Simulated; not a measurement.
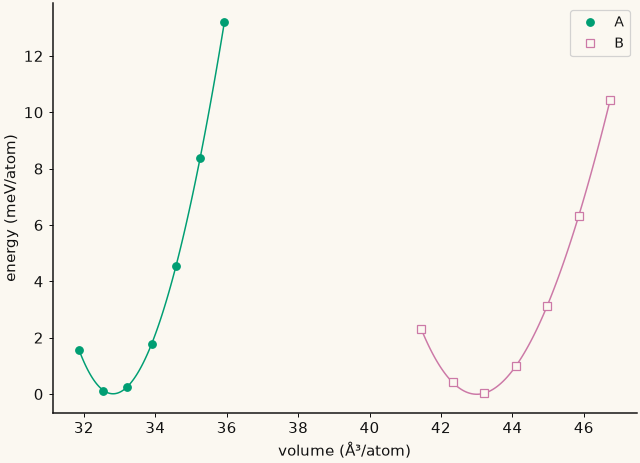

The figure compares two calculations of the energy against volume, each curve from its own zero. The first is for NaI, space group Fm-3m (No. 225).

The cell holds 2 atoms.

Computed with an electronic-structure code: plane-wave DFT, no spin polarisation; energies at scaled volumes of the given cell, shape and fractions fixed, counted from the fit's minimum, third-order Birch-Murnaghan fit. Level: PBEsol.

k mesh 7×7×7; occupations Fermi–Dirac; smearing width 0.05 eV; potentials built-in PAW; wave cutoff 420 eV; density cutoff 1680 eV.

In the second, Na is replaced by K on all its sites, which gives KI in the same structure.

**Which of A and B is the second calculation, and what did the change do?**

B. The equilibrium volume rises from 32.82 to 43.01 Å³/atom (+31 %) and the bulk modulus falls from 17.0 to 12.2 GPa (−28 %).

V0 and the bulk modulus come from third-order Birch–Murnaghan fits.

Of two timed runs behind this (PBEsol equation of state; inputs of 2 atoms), the shorter took 7.8 s of wall time and the longer 8.3 s, on 2 threads of Intel Xeon Platinum 8259CL (Skylake/Cascade Lake) or Intel Xeon Platinum 8375C (Ice Lake). The hosts were shared with other jobs. The program was a development build.
